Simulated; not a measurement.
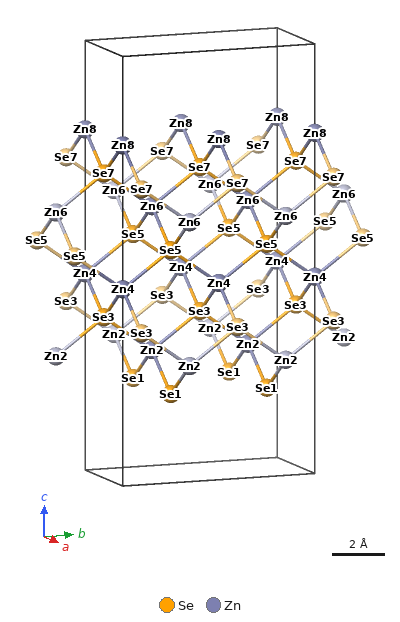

**Figure 1.** The structure (ball-and-stick view of the 1 × 2 repeat of the cell, with the vacuum cut short, seen slightly off an axis; neighbours outside the cell are drawn fainter; atoms are numbered from 1 in the order of the input). An atom can appear more than once, as a periodic image.

**Single-point calculation of ZnSe**

- system: ZnSe (slab, 8 atoms in the cell)
- method: DFT, PBEsol, plane waves, PAW, no spin polarisation

The structure derives from an entry of the Crystallography Open Database. Figures and captions count atoms from 1; the log counts them from 0 in places.

**Output**
```
Engine: dft, aarch64-unknown-linux-gnu
Pseudopotentials: kind: paw
Pseudopotential: Se, paw, valence charge 16, recommended cutoff 420 eV (normal), Se.paw
Pseudopotential: Zn, paw, valence charge 12, recommended cutoff 420 eV (normal), Zn.paw
Functional definition: PBEsol
  exchange = pbesol_x
  correlation = pbesol_c
Crystal: 8 atoms, lattice volume = 399.920 Å³
Basis set: ecut = 420 eV, 7803 PW (Γ), exchange–correlation on 54×54×360 points (8 copies of the dense FFT grid, shifted against one another)
Bands: 68, of which v1, the nominal top of the filled ones, is band 56 counted from 1 (55 counted from 0)
Symmetry: 4 space group operations
Space group: Pmm2 (ITA 25), of the structure as read, at distance tolerance 7.4e-5 Å
k-points: 16 of 49
Non-local potential: Se, projectors of the file, l = 0: 2, l = 1: 2, l = 2: 3, l = 3: 1
Non-local potential: Zn, projectors of the file, l = 0: 2, l = 1: 2, l = 2: 3, l = 3: 1
PAW form: soft (Blöchl's): semilocal exchange-correlation on the pseudo side does not see the compensation charge
PAW frozen core: Se, regenerated for the run's functional, and the local potential with it (the file was generated under x = pbe(κ = 0.804, μ = 0.2195149727645171), c = pbe(β = 0.06672455060314922))
PAW frozen core: Zn, regenerated for the run's functional, and the local potential with it (the file was generated under x = pbe(κ = 0.804, μ = 0.2195149727645171), c = pbe(β = 0.06672455060314922))
PAW one-centre angular grid: Se, 590 points (default); XC on 64 Gauss nodes
PAW one-centre angular grid: Zn, 590 points (default); XC on 64 Gauss nodes
Initial density: superposition of atomic densities (neutral atoms: chi_scale 0, normalization atom), corrected by the library's trained network
Initial wavefunctions: pseudopotential atomic-orbital guess
Functional: x = pbesol(κ = 0.804, μ = 0.12345679012345678), c = pbesol(β = 0.046)
SCF iter   1: F=—  HF=-34822.248092 eV  |F-HF|=—  |Δ(HF+E_count)|=         —  Δρ=2.89e-3  dr2=4.78e-2  ethr=1.77e-3  p=0.216 e·Å  D=9.79e-2 V/Å  ΔV_dip=-2.44 eV  dr2_dipole=3.79e-4  V_vac-E_F(+/−)=4.17/6.61 eV  ⟨swp⟩=8.9  Hψ=4939  notcnv=0  defer=46
efield: sawtooth ramp at fractional position 0.9800 (placed from the atoms, in the widest stretch of the axis that holds none; the zero of the levels goes with the place), width 0.0400; the density the first Hamiltonian is built on has a dipole p = 0.216 e·Å; the dipole correction subtracts the counter field D = 9.79e-2 V/Å, which shifts the + side's vacuum level by -2.44 eV against the − side's; the planar-averaged density in the ramp window peaks in size at 2.1e-5 e/Å³
preconditioner: auto → LDOS  [metal: Δε(μ)=0.003 eV  Ē_g=10.266 eV  σ=0.050 eV  W_gap=0.03  n_scr=68 (ndim 8)  ℏωp=15.8 eV  f_vac=0.505  D(μ)=2.65/eV (n_scr^D=8)  β→1.0]
SCF iter   2: F=—  HF=-34822.247444 eV  |F-HF|=—  |Δ(HF+E_count)|=   6.48e-4  Δρ=3.00e-3  dr2=7.44e-2  ethr=4.26e-5  p=0.212 e·Å  D=9.58e-2 V/Å  ΔV_dip=-2.39 eV  dr2_dipole=3.79e-2  V_vac-E_F(+/−)=4.18/6.57 eV  ⟨swp⟩=2.1  Hψ=2229  notcnv=0  defer=91
SCF iter   3: F=—  HF=-34822.235099 eV  |F-HF|=—  |Δ(HF+E_count)|=   1.23e-2  Δρ=7.30e-4  dr2=2.36e-3  ethr=4.26e-5  p=0.216 e·Å  D=9.77e-2 V/Å  ΔV_dip=-2.43 eV  dr2_dipole=7.11e-4  V_vac-E_F(+/−)=4.16/6.60 eV  ⟨swp⟩=2.0  Hψ=1626  notcnv=0  defer=91
SCF iter   4: F=—  HF=-34822.234874 eV  |F-HF|=—  |Δ(HF+E_count)|=   2.25e-4  Δρ=5.38e-4  dr2=1.15e-3  ethr=2.10e-6  p=0.215 e·Å  D=9.71e-2 V/Å  ΔV_dip=-2.42 eV  dr2_dipole=3.81e-4  V_vac-E_F(+/−)=4.18/6.60 eV  ⟨swp⟩=2.0  Hψ=1834  notcnv=0  defer=91
SCF iter   5: F=—  HF=-34822.234491 eV  |F-HF|=—  |Δ(HF+E_count)|=   3.83e-4  Δρ=9.67e-5  dr2=9.66e-5  ethr=1.03e-6  p=0.214 e·Å  D=9.69e-2 V/Å  ΔV_dip=-2.42 eV  dr2_dipole=2.73e-5  V_vac-E_F(+/−)=4.19/6.60 eV  ⟨swp⟩=2.0  Hψ=1484  notcnv=0  defer=91
SCF iter   6: F=—  HF=-34822.234600 eV  |F-HF|=—  |Δ(HF+E_count)|=   1.08e-4  Δρ=8.97e-5  dr2=2.90e-5  ethr=8.62e-8  p=0.213 e·Å  D=9.64e-2 V/Å  ΔV_dip=-2.40 eV  dr2_dipole=7.23e-6  V_vac-E_F(+/−)=4.20/6.60 eV  ⟨swp⟩=2.0  Hψ=1569  notcnv=0  defer=91
SCF iter   7: F=—  HF=-34822.234592 eV  |F-HF|=—  |Δ(HF+E_count)|=   7.65e-6  Δρ=2.45e-5  dr2=7.45e-6  ethr=2.59e-8  p=0.213 e·Å  D=9.63e-2 V/Å  ΔV_dip=-2.40 eV  dr2_dipole=1.63e-8  V_vac-E_F(+/−)=4.21/6.60 eV  ⟨swp⟩=2.0  Hψ=1510  notcnv=0  defer=91
SCF iter   8: F=—  HF=-34822.234593 eV  |F-HF|=—  |Δ(HF+E_count)|=   9.17e-7  Δρ=1.96e-5  dr2=2.08e-6  ethr=6.66e-9  p=0.212 e·Å  D=9.61e-2 V/Å  ΔV_dip=-2.39 eV  dr2_dipole=3.30e-7  V_vac-E_F(+/−)=4.21/6.60 eV  ⟨swp⟩=2.0  Hψ=1499  notcnv=0  defer=91
SCF iter   9: F=—  HF=-34822.234593 eV  |F-HF|=—  |Δ(HF+E_count)|=   2.47e-7  Δρ=6.32e-6  dr2=5.36e-7  ethr=1.85e-9  p=0.212 e·Å  D=9.60e-2 V/Å  ΔV_dip=-2.39 eV  dr2_dipole=2.39e-7  V_vac-E_F(+/−)=4.21/6.60 eV  ⟨swp⟩=2.0  Hψ=1510  notcnv=0  defer=91
SCF iter  10: F=—  HF=-34822.234593 eV  |F-HF|=—  |Δ(HF+E_count)|=   1.91e-9  Δρ=2.85e-6  dr2=1.66e-7  ethr=4.79e-10  p=0.212 e·Å  D=9.59e-2 V/Å  ΔV_dip=-2.39 eV  dr2_dipole=5.29e-8  V_vac-E_F(+/−)=4.21/6.60 eV  ⟨swp⟩=2.1  Hψ=1397  notcnv=0  defer=91
SCF iter  11: F=-34822.234593 eV  HF=-34822.234593 eV  |F-HF|=1.41e-8  |Δ(HF+E_count)|=   1.04e-8  Δρ=1.89e-6  dr2=2.73e-8  ethr=8.93e-11  p=0.212 e·Å  D=9.59e-2 V/Å  ΔV_dip=-2.39 eV  dr2_dipole=5.07e-11  V_vac-E_F(+/−)=4.21/6.60 eV  ⟨swp⟩=14.7  Hψ=5027  notcnv=0
SCF 1 converged in 11 iterations: F = -34822.234593 eV  dr2 = 2.73e-8
  greatest PAW one-centre occupation: 1.000 electrons in one spin orbital (limit 2), on the Se atom at site 0 (counted from 0), in its partial waves of l = 2
```

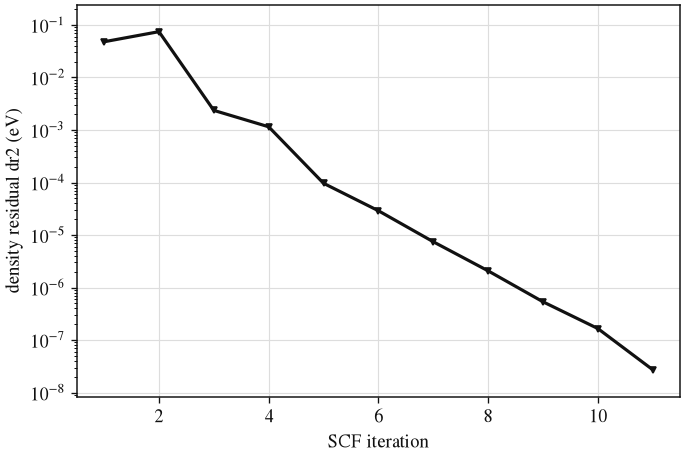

**Figure 2.** Convergence of the self-consistent field: density residual dr2 against the SCF iteration. The residual falls almost steadily, with no more than small rises.

```
SCF converged after 11 iterations
Free energy (F): -34822.234593 eV
Harris-Foulkes:  -34822.234593 eV  (|F-HF|=1.41e-8)
Internal energy: -34822.230746 eV  (E = F + TS)
E sigma→0 (E₀):  -34822.232669 eV
Entropy (-TS):   -0.003847 eV (-0.481 meV/atom)
Fermi energy:    0.321996 eV
Dipole field:    D = 0.095906 V/Å  (p = 0.211962 e·Å, saw-weighted, corrected)
Work function:   Φ+ = 4.2150 eV   Φ− = 6.6045 eV
Levels:          The Fermi level and band energies are counted from a zero that moves with the ramp; work functions are not
--- Per-component energies (eV) ---
  E_band       = -2296.893858
  E_kinetic    = 995.089144
  E_local      = -105540.475278  (includes V_loc(G=0)·N_el)
  E_nonlocal   = 90.817632
  E_hartree    = 51733.219356
  E_xc         = -951.511154
  E_vxc        = -596.235711  (∫ρ·V_xc dr)
  E_paw        = -14635.068892  (= ΣΔE_a)
  E_vpaw       = -713.670723  (= ΣTr[D̂ρ^β])
  E_aug_tail   = -0.003684  (compensation charges beyond the density's cutoff)
  E_efield     = 0.010164  (sawtooth field / dipole correction)
  E_vefield    = 1.107117  (∫n·V_field dr)
  E_ewald      = 33478.468744
  E_core_change = 7.223221  (= ΣΔE_core)
  E_smearing   = -0.003847  (= −TS)
  E_closure    = 0.000000  (closes the sum)
  Σ components = -34822.234593   (vs F -34822.234593, Δ=0.00e0)
--- Forces (eV/Å), atoms counted from 1 ---
  atom   1  Se     0.00000000     0.00000000     0.40699634
  atom   2  Zn     0.00000000     0.00000000    -0.57772774
  atom   3  Se     0.00000000     0.00000000     0.52289705
  atom   4  Zn     0.00000000     0.00000000    -0.45608974
  atom   5  Se     0.00000000     0.00000000     0.37568090
  atom   6  Zn     0.00000000     0.00000000    -0.49710291
  atom   7  Se     0.00000000     0.00000000     0.37990802
  atom   8  Zn     0.00000000     0.00000000    -0.15456294
  max |Σ_I F_I| component: 1.02e-6 eV/Å
--- Stress (GPa, compression-positive) ---
       -1.021023       0.000000       0.000000
        0.000000      -0.926537       0.000000
        0.000000       0.000000      -0.389118
  P = ⅓ Tr σ = -0.7789 GPa (-7.789 kbar)
--- Band table (eV; the first three rows and the last of 16) ---
  k-point 0: bands = ["-47.9077", "-47.9066", "-47.8993", "-47.8861", "-47.8828", "-47.2670", "-47.2648", "-47.2550", "-47.2518", "-47.2501", "-46.7009", "-46.6998", "-46.6976", "-46.6942", "-46.6937", "-46.3150", "-46.2834", "-46.2426", "-46.1234", "-46.1172", "-13.8462", "-13.1287", "-12.4696", "-11.2846", "-7.3222", "-7.2605", "-7.1733", "-7.0452", "-7.0430", "-7.0087", "-6.9718", "-6.9638", "-6.9057", "-6.8158", "-6.4804", "-6.4205", "-6.4136", "-6.3290", "-6.1695", "-5.8223", "-5.7189", "-5.7167", "-5.5703", "-5.4835", "-4.8800", "-3.6342", "-2.5059", "-2.4623", "-2.2861", "-1.6272", "-1.5572", "-0.8085", "-0.6911", "-0.6866", "0.2943", "0.3271", "0.7461", "2.1592", "2.6192", "2.9437", "3.4264", "3.8181", "4.2264", "4.6378", "5.1201", "5.2387", "5.5922", "6.1828"]
  k-point 1: bands = ["-47.9077", "-47.9066", "-47.8994", "-47.8860", "-47.8828", "-47.2670", "-47.2648", "-47.2550", "-47.2518", "-47.2501", "-46.7009", "-46.6998", "-46.6976", "-46.6942", "-46.6937", "-46.3149", "-46.2834", "-46.2426", "-46.1234", "-46.1172", "-13.7807", "-13.0775", "-12.4294", "-11.2630", "-7.2962", "-7.2581", "-7.1723", "-7.0457", "-7.0323", "-7.0020", "-6.9746", "-6.9576", "-6.8885", "-6.8232", "-6.4781", "-6.4182", "-6.3797", "-6.3088", "-6.1798", "-5.8102", "-5.7165", "-5.6856", "-5.5659", "-5.4937", "-4.8498", "-3.8973", "-3.0525", "-2.5414", "-2.3991", "-1.8807", "-1.5556", "-1.3989", "-0.7796", "-0.0483", "0.0922", "0.2768", "0.4501", "2.5535", "2.6872", "3.4749", "3.7416", "4.2365", "4.4766", "4.6509", "4.8452", "5.7190", "5.7306", "6.2097"]
  k-point 2: bands = ["-47.9077", "-47.9065", "-47.8994", "-47.8859", "-47.8828", "-47.2670", "-47.2648", "-47.2550", "-47.2518", "-47.2500", "-46.7009", "-46.6998", "-46.6977", "-46.6941", "-46.6937", "-46.3148", "-46.2835", "-46.2426", "-46.1234", "-46.1171", "-13.6221", "-12.9589", "-12.3368", "-11.2165", "-7.2530", "-7.2486", "-7.1518", "-7.0519", "-7.0159", "-6.9936", "-6.9806", "-6.9195", "-6.8417", "-6.8389", "-6.4475", "-6.4132", "-6.3140", "-6.2540", "-6.2022", "-5.7627", "-5.7112", "-5.6258", "-5.5620", "-5.5159", "-4.9984", "-4.4918", "-3.8294", "-3.2463", "-2.3990", "-2.1255", "-1.5993", "-1.3956", "-0.7209", "-0.2795", "-0.0459", "0.2188", "0.3139", "2.2420", "3.0687", "3.5071", "3.7272", "4.2377", "5.1713", "5.5001", "5.9923", "5.9969", "6.1398", "6.6578"]
  k-point 15: bands = ["-47.9078", "-47.9064", "-47.8994", "-47.8857", "-47.8829", "-47.2671", "-47.2646", "-47.2550", "-47.2519", "-47.2498", "-46.7010", "-46.6995", "-46.6977", "-46.6940", "-46.6938", "-46.3146", "-46.2835", "-46.2426", "-46.1235", "-46.1170", "-13.2127", "-12.5902", "-11.9940", "-10.9008", "-7.2007", "-7.1585", "-7.0754", "-7.0209", "-6.9805", "-6.9712", "-6.9389", "-6.8717", "-6.8142", "-6.6819", "-6.3926", "-6.3325", "-6.2682", "-6.1756", "-6.1322", "-5.6821", "-5.6471", "-5.5789", "-5.4688", "-5.4104", "-5.3240", "-4.8000", "-4.6986", "-4.0574", "-3.4021", "-3.0819", "-2.7285", "-2.4345", "-2.0938", "-1.6661", "-0.6249", "-0.4953", "0.7578", "1.4904", "3.2537", "3.5525", "4.1153", "4.1885", "5.1269", "5.3183", "5.6581", "6.0428", "6.7219", "7.0160"]
```

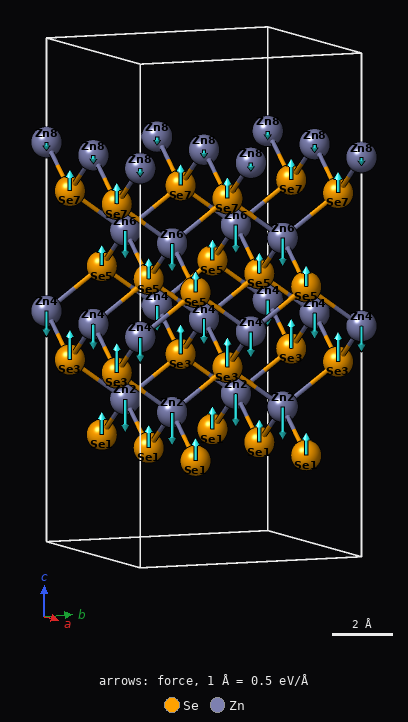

**Figure 3.** Forces on the atoms as teal arrows (ball-and-stick view of the 2 × 2 repeat of the cell, with the vacuum cut short, seen slightly off an axis; atoms are numbered from 1 in the order of the input). The largest act on Zn2 (0.58 eV/Å); Se3 (0.52 eV/Å); Zn6 (0.50 eV/Å); Zn4 (0.46 eV/Å), among others. The geometry is not a stationary point of this energy.

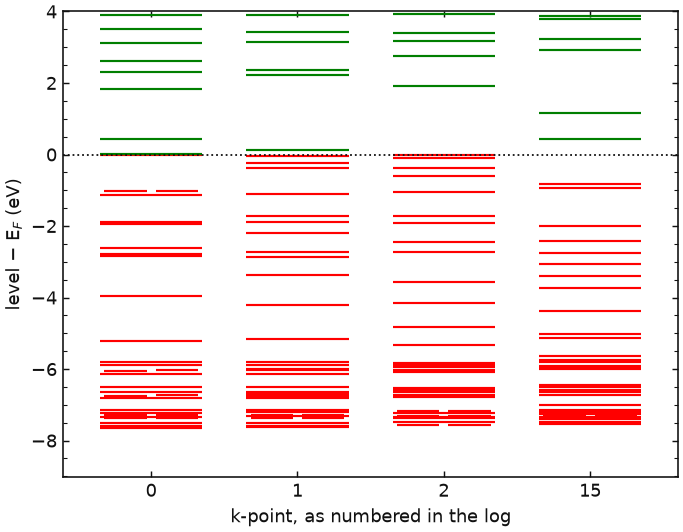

**Figure 4.** Kohn–Sham levels near the Fermi level (dotted) at the few k-points that the log prints; levels within 0.02 eV of each other stand side by side. The system is metallic on the full mesh.

This output came from the following input.

**Input file**
```yaml
crystal:
  lattice:
    - [4.0063895686, 0.0, 0.0]
    - [0.0, 4.0063895686, 0.0]
    - [0.0, 0.0, 24.9153083121]
  atoms:
    - { symbol: Se, position: [0.0, 0.5, 0.3010197548] }
    - { symbol: Zn, position: [0.5, 0.5, 0.3578712535] }
    - { symbol: Se, position: [0.5, 0.0, 0.4147227521] }
    - { symbol: Zn, position: [0.0, 0.0, 0.4715742507] }
    - { symbol: Se, position: [0.0, 0.5, 0.5284257493] }
    - { symbol: Zn, position: [0.5, 0.5, 0.5852772479] }
    - { symbol: Se, position: [0.5, 0.0, 0.6421287465] }
    - { symbol: Zn, position: [0.0, 0.0, 0.6989802452] }
kpoints:
  mp_grid: { grid: [7, 7, 1] }
hamiltonian:
  xc: pbesol
scf:
  occupations: { method: gaussian, width: 0.05 }
  lower_state_search: "off"
output:
  forces: true
  eigenvalues: true
  stress: true
efield:
  axis: 3
  dipole_correction: true
  ramp_width: 0.04
```

Launched with:
```bash
dft run input.yaml --threads 2 --pin off --max-ram 5120MiB --backend cpu --events-out ev --progress --plain --runs-dir out
```

**Results in brief**

- outcome: converged
- electrons treated: 112
- free energy: −34822.2346 eV
- Fermi energy: 0.322 eV
- gap on the k-point mesh: none (metallic)
- largest force (length of the vector): 0.578 eV/Å
- hardware: 2 threads of Arm Neoverse V1, 24 GiB of memory available, shared host
- wall time: 31 s (CPU time 61 s)
- peak memory: 0.78 GiB

Settings noted for this run: scf.lower_state_search set to off; hamiltonian.xc set to pbesol (from r2scan); basis.ecutwfc removed.
